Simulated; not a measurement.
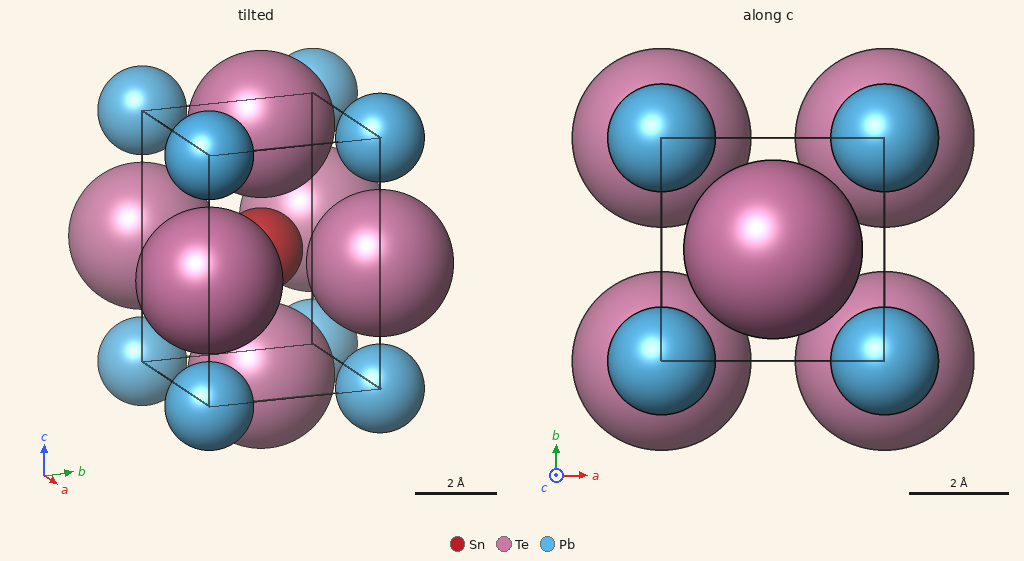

A space-filling rendering, viewed slightly off an axis and along the c axis. Atoms at the boundary of the conventional unit cell (the box) are drawn once for each face, edge or corner they touch.

SnTe₂Pb, space group P4/mmm (No. 123), a = 4.533 Å, b = 4.533 Å, c = 6.426 Å, α = 90.00°, β = 90.00°, γ = 90.00°. Its origin is a structure listed in the Materials Project. Earlier steps of the study may have refined or changed the cell and positions. The program was used for an electronic-structure calculation on it.

This one geometry was computed with an electronic-structure code (DFT, plane waves, PAW) at four levels of theory: r2SCAN, PBE0, HSE06 and PBE with spin-orbit coupling.

Q: How does the band gap change with the level of theory?

A: r2SCAN: a gap of 0.17 eV, direct; HSE06: a gap of 0.30 eV, direct; PBE with spin-orbit coupling: a gap of 0.35 eV, direct; PBE0: a gap of 0.83 eV, direct.

Q: Collect the results in a table.

A:
| level | cutoff (eV) | k-mesh of the run's cell | gap (eV) | pressure (GPa) |
| --- | --- | --- | --- | --- |
| r2SCAN | 500 | 6×6×4 | 0.17 | 0.9 |
| PBE0 | 420 | 4×4×4 | 0.83 | 0.6 |
| HSE06 | 420 | 4×4×4 | 0.30 | 0.5 |
| PBE with spin-orbit coupling | 420 | 6×6×4 | 0.35 | 1.4 |

Gaps are taken on the k-mesh, the band path or extra points of each run.

Timing: 4 timed runs behind this (inputs of 4 atoms) needed 7.4 s to 2.4 min of wall time each, on 2 threads of Intel Xeon Platinum 8488C (Sapphire Rapids). Among them: r2SCAN single point, 7.4 s; HSE06 single point, 2.2 min; PBE0 single point, 2.4 min. Each time covers all that its run computed. The hosts were shared, and the program was a development build.
